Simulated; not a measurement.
MgO: geometry relaxation (part 3 of 4)

Continued. System: MgO (slab, 24 atoms in the cell). Method: DFT PBE+D3(BJ), scalar-relativistic, plane waves, PAW, no spin polarisation; cutoff 420 eV, 3×3×1 k-mesh, Gaussian smearing of 0.05 eV. The structure derives from an entry of the Crystallography Open Database. The input holds or restrains some coordinates. It belongs to a series of runs on one base structure; here: clean slab, lower planes held.

Geometry of the input (Å; fractional positions):
```
5.9506  0.0000  0.0000
-2.9753  5.1534  0.0000
0.0000  0.0000  22.0733
O  0.1667  0.3333  0.3624
O  0.1667  0.8333  0.3624
O  0.6667  0.3333  0.3624
O  0.6667  0.8333  0.3624
Mg 0.3333  0.1667  0.4175
Mg 0.3333  0.6667  0.4175
Mg 0.8333  0.1667  0.4175
Mg 0.8333  0.6667  0.4175
O  0.5000  0.5000  0.4725
O  0.5000  0.0000  0.4725
O  -0.0000  0.5000  0.4725
O  0.0000  0.0000  0.4725
Mg 0.6667  0.3333  0.5275
Mg 0.6667  0.8333  0.5275
Mg 0.1667  0.3333  0.5275
Mg 0.1667  0.8333  0.5275
O  0.8333  0.6667  0.5825
O  0.8333  0.1667  0.5825
O  0.3333  0.6667  0.5825
O  0.3333  0.1667  0.5825
Mg -0.0000  0.5000  0.6376
Mg 0.0000  0.0000  0.6376
Mg 0.5000  0.5000  0.6376
Mg 0.5000  0.0000  0.6376
```

### Output, continued
```
  k-point 0: bands = ["-77.4324", "-77.4268", "-77.4268", "-77.4268", "-76.4051", "-76.3992", "-76.3992", "-76.3992", "-74.4672", "-74.4613", "-74.4613", "-74.4613", "-44.2279", "-44.2279", "-44.2279", "-44.1817", "-44.1817", "-44.1817", "-44.1801", "-44.1697", "-44.1697", "-44.1697", "-44.1677", "-44.1677", "-43.1967", "-43.1967", "-43.1967", "-43.1753", "-43.1625", "-43.1625", "-43.1625", "-43.1468", "-43.1468", "-43.1468", "-43.1322", "-43.1322", "-41.2625", "-41.2625", "-41.2625", "-41.2250", "-41.2122", "-41.2122", "-41.2122", "-41.2121", "-41.2121", "-41.2121", "-41.1975", "-41.1975", "-21.3257", "-20.4365", "-20.4365", "-20.4365", "-20.1911", "-19.4457", "-19.4457", "-19.4457", "-17.1658", "-16.5656", "-16.5656", "-16.5656", "-8.5828", "-8.5828", "-8.5828", "-8.3008", "-7.7146", "-7.7146", "-7.7146", "-6.2824", "-6.2824", "-6.2824", "-6.0047", "-5.6115", "-5.6115", "-5.6115", "-5.3554", "-5.3554", "-5.3554", "-4.9420", "-4.9420", "-4.6458", "-4.6458", "-4.6458", "-3.9867", "-3.9867", "-3.4036", "-3.4036", "-3.4036", "-3.3465", "-2.0339", "-1.6453", "-1.6453", "-1.6453", "-1.4758", "-1.4758", "-1.4758", "-0.9637", "-0.9637", "0.3638", "0.3638", "0.3638", "1.3573", "1.6062", "1.6062", "1.6062", "2.8442", "3.5674", "4.6389", "4.9260", "4.9260", "4.9260", "5.5457", "5.5457", "5.5457", "6.6217", "6.6217", "6.6217", "6.6804", "6.9103", "7.3065", "7.3065"]
  k-point 1: bands = ["-77.4310", "-77.4282", "-77.4268", "-77.4268", "-76.4036", "-76.4007", "-76.3992", "-76.3992", "-74.4657", "-74.4628", "-74.4613", "-74.4613", "-44.2202", "-44.2202", "-44.2131", "-44.1894", "-44.1894", "-44.1837", "-44.1782", "-44.1766", "-44.1722", "-44.1712", "-44.1697", "-44.1697", "-43.1883", "-43.1883", "-43.1808", "-43.1722", "-43.1655", "-43.1626", "-43.1626", "-43.1551", "-43.1551", "-43.1483", "-43.1431", "-43.1358", "-41.2539", "-41.2539", "-41.2463", "-41.2219", "-41.2207", "-41.2207", "-41.2153", "-41.2138", "-41.2121", "-41.2121", "-41.2085", "-41.2012", "-21.1206", "-20.6776", "-20.4446", "-20.4446", "-20.0197", "-19.6488", "-19.4477", "-19.4477", "-17.0257", "-16.7265", "-16.5662", "-16.5662", "-8.1871", "-8.1871", "-7.9783", "-7.8869", "-7.4490", "-7.4213", "-7.4213", "-6.4443", "-6.4432", "-6.4432", "-6.4147", "-6.1477", "-6.1477", "-5.4826", "-5.4556", "-5.2779", "-5.2779", "-5.2751", "-5.1640", "-5.1640", "-5.1218", "-5.0263", "-4.4917", "-4.1631", "-3.1371", "-3.1371", "-2.9141", "-2.7561", "-1.8968", "-1.8945", "-1.8945", "-1.7337", "-1.7084", "-1.6043", "-1.6043", "-1.4047", "-1.3537", "-1.0981", "-0.0471", "-0.0471", "2.2747", "2.9761", "2.9761", "3.5090", "3.5487", "4.4729", "4.6176", "5.3095", "5.4010", "5.4474", "5.4474", "5.7880", "5.7880", "6.0855", "6.5490", "6.7162", "6.7162", "6.9243", "7.0694", "7.0694"]
  k-point 2: bands = ["-77.4289", "-77.4289", "-77.4289", "-77.4261", "-76.4014", "-76.4014", "-76.4014", "-76.3985", "-74.4635", "-74.4635", "-74.4635", "-74.4606", "-44.2119", "-44.2069", "-44.2028", "-44.2028", "-44.2028", "-44.1793", "-44.1793", "-44.1793", "-44.1734", "-44.1734", "-44.1734", "-44.1685", "-43.1782", "-43.1751", "-43.1702", "-43.1702", "-43.1702", "-43.1667", "-43.1667", "-43.1667", "-43.1610", "-43.1444", "-43.1444", "-43.1444", "-41.2424", "-41.2421", "-41.2351", "-41.2351", "-41.2351", "-41.2171", "-41.2171", "-41.2171", "-41.2106", "-41.2097", "-41.2097", "-41.2097", "-20.7946", "-20.7946", "-20.7946", "-20.3295", "-19.7460", "-19.7460", "-19.7460", "-19.3432", "-16.8041", "-16.8041", "-16.8041", "-16.4832", "-7.6515", "-7.5171", "-7.5171", "-7.5171", "-7.5152", "-7.3365", "-7.3365", "-7.3365", "-7.0593", "-6.3844", "-6.2129", "-6.2129", "-6.2129", "-5.8420", "-5.5715", "-5.5715", "-5.5715", "-5.2305", "-5.2305", "-5.2305", "-5.1569", "-4.6728", "-4.6728", "-4.6728", "-2.8087", "-2.6912", "-2.5194", "-2.5194", "-2.5194", "-1.8460", "-1.8460", "-1.8460", "-1.7398", "-1.7398", "-1.7398", "-1.5334", "-1.4575", "-1.4575", "-1.4575", "1.4752", "3.0966", "3.4113", "3.5597", "3.5597", "3.5597", "4.5839", "4.5839", "4.5839", "5.3694", "5.3694", "5.3694", "6.5596", "6.5596", "6.5596", "6.6291", "6.6959", "6.6959", "6.6959", "7.0544", "7.4102"]
--- Relaxed structure (5 steps of the walk, 5 accepted, 0 SCFs on fresh bases) ---
  F+E_penalty+E_count = -29912.95219609 eV   max|allowed force component| = 1.162e-2 eV/Å
  atoms:
    - { symbol: O, position: [0.16666666666666666, 0.33333333333333337, 0.3624284472] }
    - { symbol: O, position: [0.16666666666666663, 0.8333333333333334, 0.3624284472] }
    - { symbol: O, position: [0.6666666666666667, 0.33333333333333337, 0.3624284472] }
    - { symbol: O, position: [0.6666666666666666, 0.8333333333333334, 0.3624284472] }
    - { symbol: Mg, position: [0.33333333333333337, 0.16666666666666666, 0.41745706829999996] }
    - { symbol: Mg, position: [0.33333333333333337, 0.6666666666666666, 0.41745706829999996] }
    - { symbol: Mg, position: [0.8333333333333335, 0.16666666666666666, 0.41745706829999996] }
    - { symbol: Mg, position: [0.8333333333333335, 0.6666666666666666, 0.41745706829999996] }
    - { symbol: O, position: [0.5, 0.49999999999999994, 0.47248568939999996] }
    - { symbol: O, position: [0.5, 0.0, 0.47248568939999996] }
    - { symbol: O, position: [-2.7755575615628914e-17, 0.49999999999999994, 0.47248568939999996] }
    - { symbol: O, position: [0.0, 0.0, 0.47248568939999996] }
    - { symbol: Mg, position: [0.6666666666666667, 0.33333333333333337, 0.5232109987955595] }
    - { symbol: Mg, position: [0.6666666666666666, 0.8333333333333334, 0.5232109987955595] }
    - { symbol: Mg, position: [0.16666666666666666, 0.33333333333333337, 0.5232109987955595] }
    - { symbol: Mg, position: [0.16666666666666663, 0.8333333333333334, 0.5232109987955595] }
    - { symbol: O, position: [0.8333333333333335, 0.6666666666666666, 0.5848021604963226] }
    - { symbol: O, position: [0.8333333333333335, 0.16666666666666666, 0.5848021604963226] }
    - { symbol: O, position: [0.33333333333333337, 0.6666666666666666, 0.5848021604963226] }
    - { symbol: O, position: [0.33333333333333337, 0.16666666666666666, 0.5848021604963226] }
    - { symbol: Mg, position: [-2.7755575615628914e-17, 0.49999999999999994, 0.6362165258465305] }
    - { symbol: Mg, position: [-7.517614827018741e-19, -2.1478899505706912e-19, 0.6362165258465305] }
    - { symbol: Mg, position: [0.5, 0.49999999999999994, 0.6362165258465305] }
    - { symbol: Mg, position: [0.5, -2.1478899505703082e-19, 0.6362165258465305] }
```

### Trajectory as extended XYZ (Å, eV, eV/Å), 4 of the 5 frames kept, from step=1 to step=5
```
24
Lattice="5.9506 0.0000 0.0000 -2.9753 5.1534 0.0000 0.0000 0.0000 22.0733" Properties=species:S:1:pos:R:3:forces:R:3 step=1 energy=-29912.58169
O     0.0000    1.7178    8.0000    0.0000   0.0000   0.9571
O    -1.4877    4.2945    8.0000    0.0000   0.0000   0.9571
O     2.9753    1.7178    8.0000    0.0000   0.0000   0.9571
O     1.4877    4.2945    8.0000    0.0000   0.0000   0.9571
Mg    1.4877    0.8589    9.2147    0.0000   0.0000  -1.8171
Mg    0.0000    3.4356    9.2147    0.0000   0.0000  -1.8171
Mg    4.4630    0.8589    9.2147    0.0000   0.0000  -1.8171
Mg    2.9753    3.4356    9.2147    0.0000   0.0000  -1.8171
O     1.4877    2.5767   10.4293    0.0000   0.0000   1.5043
O     2.9753    0.0000   10.4293    0.0000   0.0000   1.5043
O    -1.4877    2.5767   10.4293    0.0000   0.0000   1.5043
O     0.0000    0.0000   10.4293    0.0000   0.0000   1.5043
Mg    2.9753    1.7178   11.6440    0.0000   0.0000  -1.4670
Mg    1.4877    4.2945   11.6440    0.0000   0.0000  -1.4670
Mg    0.0000    1.7178   11.6440    0.0000   0.0000  -1.4670
Mg   -1.4877    4.2945   11.6440    0.0000   0.0000  -1.4670
O     2.9753    3.4356   12.8587    0.0000   0.0000   0.9231
O     4.4630    0.8589   12.8587    0.0000   0.0000   0.9231
O     0.0000    3.4356   12.8587    0.0000   0.0000   0.9231
O     1.4877    0.8589   12.8587    0.0000   0.0000   0.9231
Mg   -1.4877    2.5767   14.0733    0.0000   0.0000  -0.1007
Mg    0.0000    0.0000   14.0733    0.0000   0.0000  -0.1007
Mg    1.4877    2.5767   14.0733    0.0000   0.0000  -0.1007
Mg    2.9753    0.0000   14.0733    0.0000   0.0000  -0.1007
24
Lattice="5.9506 0.0000 0.0000 -2.9753 5.1534 0.0000 0.0000 0.0000 22.0733" Properties=species:S:1:pos:R:3:forces:R:3 step=2 energy=-29912.78404
O     0.0000    1.7178    8.0000    0.0000   0.0000   1.0434
O    -1.4877    4.2945    8.0000    0.0000   0.0000   1.0434
O     2.9753    1.7178    8.0000    0.0000   0.0000   1.0434
O     1.4877    4.2945    8.0000    0.0000   0.0000   1.0434
Mg    1.4877    0.8589    9.2147    0.0000   0.0000  -2.0918
Mg    0.0000    3.4356    9.2147    0.0000   0.0000  -2.0918
Mg    4.4630    0.8589    9.2147    0.0000   0.0000  -2.0918
Mg    2.9753    3.4356    9.2147    0.0000   0.0000  -2.0918
O     1.4877    2.5767   10.4293    0.0000   0.0000   1.4188
O     2.9753    0.0000   10.4293    0.0000   0.0000   1.4188
O    -1.4877    2.5767   10.4293    0.0000   0.0000   1.4188
O     0.0000    0.0000   10.4293    0.0000   0.0000   1.4188
Mg    2.9753    1.7178   11.6072    0.0000   0.0000  -0.8366
Mg    1.4877    4.2945   11.6072    0.0000   0.0000  -0.8366
Mg    0.0000    1.7178   11.6072    0.0000   0.0000  -0.8366
Mg   -1.4877    4.2945   11.6072    0.0000   0.0000  -0.8366
O     2.9753    3.4356   12.8692    0.0000   0.0000   0.7210
O     4.4630    0.8589   12.8692    0.0000   0.0000   0.7210
O     0.0000    3.4356   12.8692    0.0000   0.0000   0.7210
O     1.4877    0.8589   12.8692    0.0000   0.0000   0.7210
Mg   -1.4877    2.5767   14.0754    0.0000   0.0000  -0.2535
Mg    0.0000    0.0000   14.0754    0.0000   0.0000  -0.2535
Mg    1.4877    2.5767   14.0754    0.0000   0.0000  -0.2535
Mg    2.9753    0.0000   14.0754    0.0000   0.0000  -0.2535
24
Lattice="5.9506 0.0000 0.0000 -2.9753 5.1534 0.0000 0.0000 0.0000 22.0733" Properties=species:S:1:pos:R:3:forces:R:3 step=4 energy=-29912.95163
O     0.0000    1.7178    8.0000    0.0000   0.0000   1.3062
O    -1.4877    4.2945    8.0000    0.0000   0.0000   1.3062
O     2.9753    1.7178    8.0000    0.0000   0.0000   1.3062
O     1.4877    4.2945    8.0000    0.0000   0.0000   1.3062
Mg    1.4877    0.8589    9.2147    0.0000   0.0000  -2.7616
Mg    0.0000    3.4356    9.2147    0.0000   0.0000  -2.7616
Mg    4.4630    0.8589    9.2147    0.0000   0.0000  -2.7616
Mg    2.9753    3.4356    9.2147    0.0000   0.0000  -2.7616
O     1.4877    2.5767   10.4293    0.0000   0.0000   1.4237
O     2.9753    0.0000   10.4293    0.0000   0.0000   1.4237
O    -1.4877    2.5767   10.4293    0.0000   0.0000   1.4237
O     0.0000    0.0000   10.4293    0.0000   0.0000   1.4237
Mg    2.9753    1.7178   11.5446    0.0000   0.0000  -0.0088
Mg    1.4877    4.2945   11.5446    0.0000   0.0000  -0.0088
Mg    0.0000    1.7178   11.5446    0.0000   0.0000  -0.0088
Mg   -1.4877    4.2945   11.5446    0.0000   0.0000  -0.0088
O     2.9753    3.4356   12.8990    0.0000   0.0000  -0.0005
O     4.4630    0.8589   12.8990    0.0000   0.0000  -0.0005
O     0.0000    3.4356   12.8990    0.0000   0.0000  -0.0005
O     1.4877    0.8589   12.8990    0.0000   0.0000  -0.0005
Mg   -1.4877    2.5767   14.0297    0.0000   0.0000   0.0411
Mg    0.0000    0.0000   14.0297    0.0000   0.0000   0.0411
Mg    1.4877    2.5767   14.0297    0.0000   0.0000   0.0411
Mg    2.9753    0.0000   14.0297    0.0000   0.0000   0.0411
24
Lattice="5.9506 0.0000 0.0000 -2.9753 5.1534 0.0000 0.0000 0.0000 22.0733" Properties=species:S:1:pos:R:3:forces:R:3 step=5 energy=-29912.95220
O     0.0000    1.7178    8.0000    0.0000   0.0000   1.2998
O    -1.4877    4.2945    8.0000    0.0000   0.0000   1.2998
O     2.9753    1.7178    8.0000    0.0000   0.0000   1.2998
O     1.4877    4.2945    8.0000    0.0000   0.0000   1.2998
Mg    1.4877    0.8589    9.2147    0.0000   0.0000  -2.7390
Mg    0.0000    3.4356    9.2147    0.0000   0.0000  -2.7390
Mg    4.4630    0.8589    9.2147    0.0000   0.0000  -2.7390
Mg    2.9753    3.4356    9.2147    0.0000   0.0000  -2.7390
O     1.4877    2.5767   10.4293    0.0000   0.0000   1.4565
O     2.9753    0.0000   10.4293    0.0000   0.0000   1.4565
O    -1.4877    2.5767   10.4293    0.0000   0.0000   1.4565
O     0.0000    0.0000   10.4293    0.0000   0.0000   1.4565
Mg    2.9753    1.7178   11.5490    0.0000   0.0000   0.0046
Mg    1.4877    4.2945   11.5490    0.0000   0.0000   0.0046
Mg    0.0000    1.7178   11.5490    0.0000   0.0000   0.0046
Mg   -1.4877    4.2945   11.5490    0.0000   0.0000   0.0046
O     2.9753    3.4356   12.9085    0.0000   0.0000  -0.0103
O     4.4630    0.8589   12.9085    0.0000   0.0000  -0.0103
O     0.0000    3.4356   12.9085    0.0000   0.0000  -0.0103
O     1.4877    0.8589   12.9085    0.0000   0.0000  -0.0103
Mg   -1.4877    2.5767   14.0434    0.0000   0.0000  -0.0116
Mg    0.0000    0.0000   14.0434    0.0000   0.0000  -0.0116
Mg    1.4877    2.5767   14.0434    0.0000   0.0000  -0.0116
Mg    2.9753    0.0000   14.0434    0.0000   0.0000  -0.0116
```

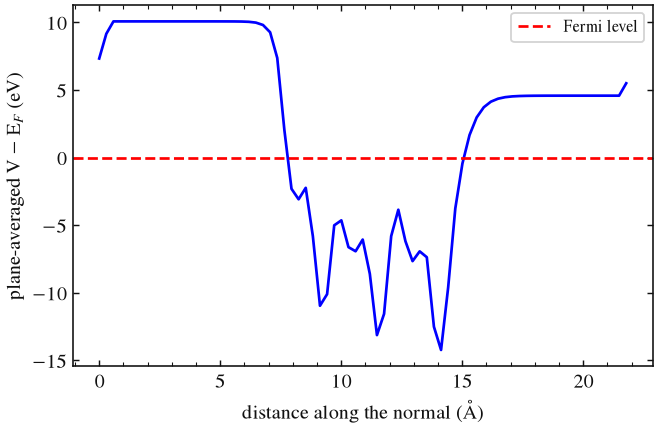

*Plane average of the electrostatic potential energy of an electron across the cell, from the Fermi level.*

The vacuum level lies 4.58 eV above the Fermi level on the upper side and 10.07 eV on the lower.

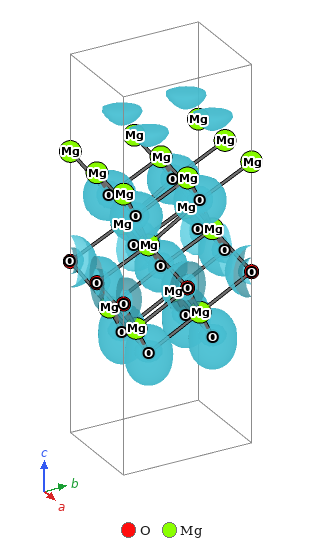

*Isosurface of the ELF at 0.75 (cyan), seen slightly off an axis. Core shells and regions of very low density are left out. Sticks mark near contacts.*

Values along some short contacts: Mg–O (2.05 Å): the ELF is about 0.35 at the midpoint; a polar contact without a shared pair, in a metal. Mg–O (2.10 Å): the ELF is about 0.30 at the midpoint (no shared pair; the contact is polar). The plotted fields are those of the smooth pseudo-waves, so they aren't physical inside the PAW spheres.

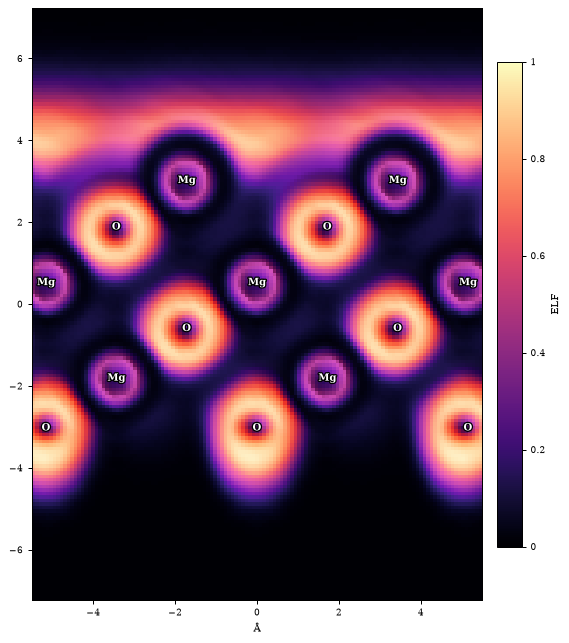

*Electron localisation function on the (110) plane of the calculation cell, a cut from vacuum to vacuum.*

Mg–O (2.05 Å): the ELF is about 0.35 at the midpoint; no shared pair; the contact is polar. Mg–O (2.10 Å): the ELF is about 0.30 at the midpoint (a polar contact without a shared pair, in a metal). Mg–O (2.19 Å): the ELF is about 0.30 at the midpoint (no shared pair; the contact is polar).

This output came from the following input.

Timing: a run of the PBE+D3(BJ) relaxation behind this (24 atoms in its input) needed 41 s of wall time on 4 threads of Arm Neoverse V2, with a peak memory of 1.2 GiB. The command was `dft run input.yaml --threads 4 --pin off --max-ram 10240MiB --backend cpu --events-out ev --progress --plain --runs-dir out`. The host was shared, and the program was a development build.
